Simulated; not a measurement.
## Si: molecular dynamics (part 3 of 3)

The same run, continued: Si (P1, 16 atoms in the cell); DFT PBE, scalar-relativistic, plane waves, PAW, no spin polarisation; cutoff 420 eV, 2×2×2 k-mesh, Fermi–Dirac smearing of 0.24 eV. The structure derives from an entry of the Crystallography Open Database. It belongs to a series of runs on one base structure; here: dynamics from the last frame of the run before.

Geometry of the input (Å; fractional positions):
```
0.0000  5.3810  5.3810
5.3810  0.0000  5.3810
5.3810  5.3810  0.0000
Si 0.0139  0.0662  -0.0554
Si 0.2207  0.0264  0.1205
Si -0.0028  0.0299  0.4817
Si 0.1100  0.1696  0.6158
Si 0.1098  0.3904  -0.0522
Si -0.0130  0.7015  0.1441
Si -0.0671  0.4800  0.6665
Si 0.1797  0.6237  0.5586
Si 0.6173  -0.0912  -0.0867
Si 0.6794  0.0445  0.1277
Si 0.5065  -0.0602  0.4944
Si 0.6579  0.1226  0.5397
Si 0.4406  0.3868  0.0090
Si 0.7183  0.5474  -0.0137
Si 0.5722  0.4673  0.3829
Si 0.6114  0.5102  0.6382
```

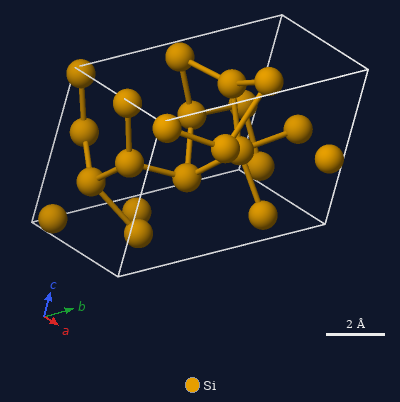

Figure 1. The geometry at step 113 of the log (ball-and-stick view of the cell of the calculation, seen slightly off an axis).

## Trajectory as extended XYZ, continued
```
16
Lattice="0.0000 5.3810 5.3810 5.3810 0.0000 5.3810 5.3810 5.3810 0.0000" Properties=species:S:1:pos:R:3:forces:R:3 step=56 time_fs=112.0 energy=-10164.47730 temperature=1341.6
Si    0.3906   -0.3531    0.2976   -0.3088  -1.4462  -0.9144
Si    0.5514    1.7709    0.9840    0.2069   1.7335   0.8013
Si    2.4971    3.0192   -0.1918   -2.8382   0.0300  -0.3523
Si    4.0567    3.6123    1.2050    1.7490   1.2888   1.4911
Si    1.7759    0.7571    2.7317    1.3698   0.8170  -0.9404
Si    4.0879    0.3605    3.6489    0.1768  -0.3905  -0.3447
Si    6.1225    2.8684    2.1827   -0.1257   0.8640   0.4114
Si    6.4509    4.6158    4.1179   -0.4235  -1.9894   0.5253
Si   -0.9273    2.8088    3.0512    2.3271   1.2499  -1.3472
Si    1.2942    3.6749    3.9238    0.1824  -0.2590  -0.2616
Si    2.7439    5.0796    2.4642   -1.6867   0.5080   0.6397
Si    3.4768    6.6502    4.2604   -0.4086  -2.3822  -1.0190
Si    2.7130    1.8006    4.9750   -1.4835   0.4446   0.2869
Si    2.9592    3.8670    6.9396   -0.4777   0.2118  -0.1273
Si    4.4634    4.8611    5.3255    0.1607   0.1714   0.8409
Si    6.1177    6.2556    6.3804    1.5798  -0.8518   0.3103
16
Lattice="0.0000 5.3810 5.3810 5.3810 0.0000 5.3810 5.3810 5.3810 0.0000" Properties=species:S:1:pos:R:3:forces:R:3 step=70 time_fs=140.0 energy=-10164.16234 temperature=1346.7
Si    0.2857   -0.4995    0.1906    0.2961   1.7302  -0.3092
Si    0.5243    1.7818    0.9854    0.6111  -0.0211   0.8135
Si    2.3053    2.9618   -0.3485   -0.0305  -0.6218   1.1880
Si    4.0664    3.7603    1.2567   -2.5716  -0.3280  -0.6882
Si    2.1113    0.7153    2.8456   -3.0058   0.5430  -0.9777
Si    4.1276    0.3164    3.4015    2.8738  -0.7058   0.9477
Si    5.9417    3.0282    2.1777    1.6254   0.1018   0.8055
Si    6.2202    4.6197    4.2882    1.8405  -0.4812  -1.7213
Si   -0.6362    2.9710    3.0934    1.3755  -1.1841   0.5935
Si    1.6201    3.7842    4.0965   -0.0605  -1.9014   0.1025
Si    2.5719    5.0919    2.4579   -0.1596   0.2696   0.0157
Si    3.4100    6.4482    4.1500    0.0536   1.7870  -1.0553
Si    2.8408    1.7140    5.3018   -0.7077   0.7023  -0.3866
Si    3.2989    3.7671    6.9643   -2.5204  -0.9491   0.8345
Si    4.3292    4.8189    5.3799    0.5550   1.2749   0.3536
Si    6.2200    6.2037    6.7109   -0.1749  -0.2161  -0.5162
16
Lattice="0.0000 5.3810 5.3810 5.3810 0.0000 5.3810 5.3810 5.3810 0.0000" Properties=species:S:1:pos:R:3:forces:R:3 step=84 time_fs=168.0 energy=-10165.53029 temperature=1280.7
Si    0.3416   -0.4277    0.2010   -0.7272  -0.2293   0.0534
Si    0.4764    1.7874    1.1298    0.3186  -0.1211   0.1680
Si    2.1437    2.6858   -0.3289   -0.4761   1.3021   1.4886
Si    3.7504    3.7379    1.2221    1.1664  -0.5652  -1.1345
Si    2.0539    0.6520    2.6599    0.3911  -0.4628   0.9977
Si    4.3918    0.0229    3.4144   -0.1416   0.1294  -0.0352
Si    6.0588    3.2176    2.2140   -0.3450  -0.2433  -0.5796
Si    6.2858    4.5117    4.2246   -0.2694   0.1550  -0.0965
Si   -0.2800    2.9909    3.1548   -0.3973  -1.1069  -0.1090
Si    1.8248    3.5377    4.2625   -0.3889   0.1377   0.0875
Si    2.4274    5.0519    2.4658   -0.0954  -0.2502   0.7915
Si    3.3325    6.6007    3.8980    2.0272  -0.3730   0.1918
Si    2.6428    1.6495    5.5152    0.1731  -0.0488  -0.4199
Si    3.1480    3.5237    7.2294   -0.4611   0.0758  -0.5018
Si    4.2288    4.8165    5.5378    0.7016   1.2242  -0.6326
Si    6.1066    6.1678    6.8343   -1.4760   0.3763  -0.2693
16
Lattice="0.0000 5.3810 5.3810 5.3810 0.0000 5.3810 5.3810 5.3810 0.0000" Properties=species:S:1:pos:R:3:forces:R:3 step=99 time_fs=198.0 energy=-10165.00262 temperature=952.9
Si    0.1617   -0.4009    0.1775   -0.2877  -0.6374   0.1686
Si    0.3821    1.7427    1.1776    0.9049  -0.8763  -0.8582
Si    2.0266    2.6769   -0.2214   -0.5621  -0.4172  -1.4281
Si    3.5946    3.6427    0.9975    1.2570   1.3156   1.2152
Si    2.0883    0.6864    2.8076    0.3805  -0.2342   1.0084
Si    4.5902   -0.1538    3.3748   -0.8702  -0.1398  -0.7359
Si    6.0309    3.3397    2.0280   -0.8366  -0.5073  -0.3620
Si    6.1417    4.4499    4.1092   -0.0557   0.1585   0.1582
Si   -0.1051    2.7835    3.0875   -0.5589   0.4705   0.9537
Si    1.8413    3.3971    4.2844   -0.9117   0.0524   1.1212
Si    2.2383    4.8067    2.6430    1.0329   1.7199  -1.8012
Si    3.5228    6.6853    3.7319   -0.9824  -0.3954   0.6368
Si    2.4755    1.6196    5.5172    0.4792  -0.9392   0.3450
Si    3.0357    3.3115    7.4524    0.5263   0.4829  -0.9336
Si    4.1823    5.0194    5.4569    0.1078  -0.1428  -0.1150
Si    5.8329    6.1990    6.7695    0.3767   0.0899   0.6269
16
Lattice="0.0000 5.3810 5.3810 5.3810 0.0000 5.3810 5.3810 5.3810 0.0000" Properties=species:S:1:pos:R:3:forces:R:3 step=113 time_fs=226.0 energy=-10165.76217 temperature=930.2
Si   -0.0764   -0.4413    0.1713    0.5109   0.7704  -1.2364
Si    0.4962    1.6255    1.0831    0.2952  -0.2462   0.7911
Si    2.0147    2.6063   -0.3266    0.5786   0.4780  -0.4845
Si    3.6364    3.7004    1.0249   -1.1501  -0.6568   0.1205
Si    2.2496    0.6425    3.2400   -0.1169   0.4194  -0.0409
Si    4.4997   -0.3055    3.1939   -0.1591  -0.0369   0.4136
Si    5.7794    3.2583    1.8477    0.9526  -0.6926   1.3160
Si    6.1304    4.5136    4.2700    0.3218  -1.1083  -0.9588
Si   -0.0779    2.6161    3.1263   -0.4614  -0.1488   0.0362
Si    1.6468    3.4331    4.5755   -0.1507   0.5570  -0.5451
Si    2.3040    4.7962    2.5317    0.5182   0.5929   1.3733
Si    3.5733    6.5200    3.8910   -1.1744   0.4704  -0.7416
Si    2.4286    1.4656    5.6255    0.8847   0.1665  -0.3909
Si    3.1823    3.3738    7.3096   -0.3766   0.0289  -0.9920
Si    4.1974    5.0219    5.4792    0.3787  -0.8376   1.3528
Si    5.9728    6.1006    6.9190   -0.8515   0.2437  -0.0135
16
Lattice="0.0000 5.3810 5.3810 5.3810 0.0000 5.3810 5.3810 5.3810 0.0000" Properties=species:S:1:pos:R:3:forces:R:3 step=127 time_fs=254.0 energy=-10165.59454 temperature=571.2
Si   -0.1679   -0.4106   -0.0143   -0.4642   0.1398   0.6090
Si    0.6332    1.5667    1.1095   -0.2168  -0.4346   0.6885
Si    2.0530    2.5885   -0.4276   -0.0552   0.1741   0.7519
Si    3.5361    3.5856    1.1075    1.2062   0.3115   0.0469
Si    2.2976    0.7003    3.5882   -0.4425  -0.7021  -2.1457
Si    4.4461   -0.4522    3.0773   -0.6372  -0.0950   1.2881
Si    5.8139    3.0083    1.9958    0.0954   0.3934   0.2257
Si    6.0972    4.3825    4.2836    0.2272  -0.4660  -1.3093
Si   -0.0969    2.5409    3.2011   -0.3396  -0.2407  -0.4129
Si    1.6012    3.5330    4.6799    0.1060  -0.0193  -0.5293
Si    2.4717    4.9943    2.6000   -0.8163  -1.4211  -0.2926
Si    3.4574    6.4388    3.9530    1.4831   0.8118   1.0005
Si    2.5233    1.4492    5.6454    0.2463   0.8217   1.8071
Si    3.1755    3.4484    7.0609   -1.5044  -1.9891   0.4752
Si    4.2439    4.8038    5.6744    0.8118   1.7266  -1.6979
Si    5.9348    5.9528    7.0266    0.3003   0.9890  -0.5051
16
Lattice="0.0000 5.3810 5.3810 5.3810 0.0000 5.3810 5.3810 5.3810 0.0000" Properties=species:S:1:pos:R:3:forces:R:3 step=141 time_fs=282.0 energy=-10166.63806 temperature=557.5
Si   -0.1287   -0.3241   -0.0666   -0.4066  -0.2868   0.4083
Si    0.7645    1.4124    1.2747    0.7902   0.2329   0.4364
Si    2.0917    2.6057   -0.3823    0.1303  -0.5581   1.1490
Si    3.6692    3.6107    1.0558    0.5693   0.8260   0.5909
Si    2.2826    0.6629    3.4269   -1.1061  -0.2269  -0.2450
Si    4.2701   -0.5583    3.1230    0.4871  -0.3836  -0.0180
Si    5.8756    2.8965    2.1126   -0.7367  -0.0803  -1.3727
Si    6.0685    4.1371    3.9638    0.4406   1.2235   1.0280
Si   -0.0658    2.4962    3.2390   -0.6184   0.1223  -0.3702
Si    1.6137    3.5539    4.5732   -0.0420  -0.0581  -0.1741
Si    2.4068    4.9331    2.6765    0.6742  -0.6456   0.1132
Si    3.5941    6.4466    4.0953   -0.0651  -0.0701  -0.3149
Si    2.6101    1.5061    5.7563   -0.5153  -1.5432  -1.5407
Si    2.9135    3.3340    6.9701    0.2074   1.4136   0.4521
Si    4.3820    4.7454    5.5717    0.3674   0.5968  -0.1028
Si    5.9475    5.9859    7.0285   -0.1763  -0.5625  -0.0394
16
Lattice="0.0000 5.3810 5.3810 5.3810 0.0000 5.3810 5.3810 5.3810 0.0000" Properties=species:S:1:pos:R:3:forces:R:3 step=155 time_fs=310.0 energy=-10167.06835 temperature=593.0
Si   -0.1067   -0.3359   -0.0001   -0.2905   0.4002  -0.5539
Si    0.8972    1.3180    1.3534    0.1418   0.6546  -0.0430
Si    2.1775    2.5975   -0.2127    0.3995  -0.1170   0.1818
Si    3.8356    3.6764    1.1674   -1.3487   0.2216   0.0681
Si    2.1163    0.4971    3.2027    0.6874   0.2224   0.5810
Si    4.2042   -0.7380    3.0621    0.2899   0.9510   0.1188
Si    5.8033    2.8323    2.0116    0.0283   0.1059   0.4064
Si    6.1385    4.1559    3.9366    0.4290  -1.1081   0.6119
Si   -0.1313    2.5387    3.1367    0.0550  -0.6542   0.2052
Si    1.6457    3.5793    4.5734   -0.6395  -1.1219   0.4807
Si    2.4285    4.7891    2.8032    0.5635   0.7257  -0.9649
Si    3.6278    6.4106    4.0786   -0.2333   0.4692  -0.0350
Si    2.6933    1.3436    5.6345   -0.4845   0.0633  -0.5474
Si    2.7094    3.4378    6.9449    0.4875  -0.1084  -1.2294
Si    4.5421    4.7548    5.5054   -0.6718   0.3858   0.5246
Si    5.9603    5.9485    7.0269    0.5866  -1.0901   0.1952
16
Lattice="0.0000 5.3810 5.3810 5.3810 0.0000 5.3810 5.3810 5.3810 0.0000" Properties=species:S:1:pos:R:3:forces:R:3 step=169 time_fs=338.0 energy=-10167.41673 temperature=509.2
Si   -0.0615   -0.3591    0.0194   -0.6121  -0.3287  -0.7375
Si    0.9412    1.3569    1.2848   -0.1189   0.0188   0.0730
Si    2.3179    2.5763   -0.1451   -0.4620  -0.1823  -0.5451
Si    3.7427    3.6981    1.1981    1.2083   0.4629   0.2844
Si    2.1412    0.4246    3.0599    0.6132  -0.0680   0.9536
Si    4.2453   -0.7123    2.9972    0.1433   0.1273   0.5242
Si    5.7724    2.7452    2.0231    0.3006  -0.1597   0.4622
Si    6.2973    4.0476    4.0260   -0.4130  -0.5000  -0.1178
Si   -0.1160    2.4835    3.0596   -0.3284   0.1870  -0.1240
Si    1.5583    3.3147    4.5464   -0.1046   0.7860  -0.7731
Si    2.5321    4.8228    2.7991    0.0363  -0.6014   0.9543
Si    3.6629    6.4893    4.0246   -0.0750  -0.3210   0.2540
Si    2.6409    1.2620    5.4611   -0.2434  -0.0393  -0.1049
Si    2.6883    3.4546    6.6979    0.5473  -0.2569  -0.3068
Si    4.5896    4.8663    5.4999   -0.1240  -0.2793  -0.2058
Si    6.0540    5.7099    7.1711   -0.3677   1.1545  -0.5909
```

## Summary

```json
{"quantity": "outcome", "value": "finished"}
{"quantity": "mean temperature over the second half", "value": "757 K"}
{"quantity": "trajectory", "value": "169 steps, 338 fs"}
{"quantity": "ensemble", "value": "nvt_langevin"}
{"quantity": "temperature in the input", "value": "2240.0 K"}
{"quantity": "time step", "value": "2 fs"}
{"quantity": "space group of the start (tolerance 0.01 Å)", "value": "P1 (1)"}
{"quantity": "electrons treated", "value": "64"}
{"quantity": "potential energy (free energy of the electrons) (last step)", "value": "−10167.4167 eV"}
{"quantity": "Fermi energy (last step)", "value": "6.698 eV"}
{"quantity": "largest force (length of the vector) (last step)", "value": "1.348 eV/Å"}
{"quantity": "wall time", "value": "15 min"}
{"quantity": "peak memory", "value": "0.59 GiB"}
```

## Remarks

The k-point mesh may be coarse for a cell of this size, so the results may not be converged. So short a trajectory is not equilibrated. The logged temperature at the start can lie below the typed one, since it is counted over all degrees of freedom. The thermostat's set value was ramped during the run, so the run isn't at equilibrium.

Hardware: one thread of Arm Neoverse V1. The host was shared, and the program was a development build.
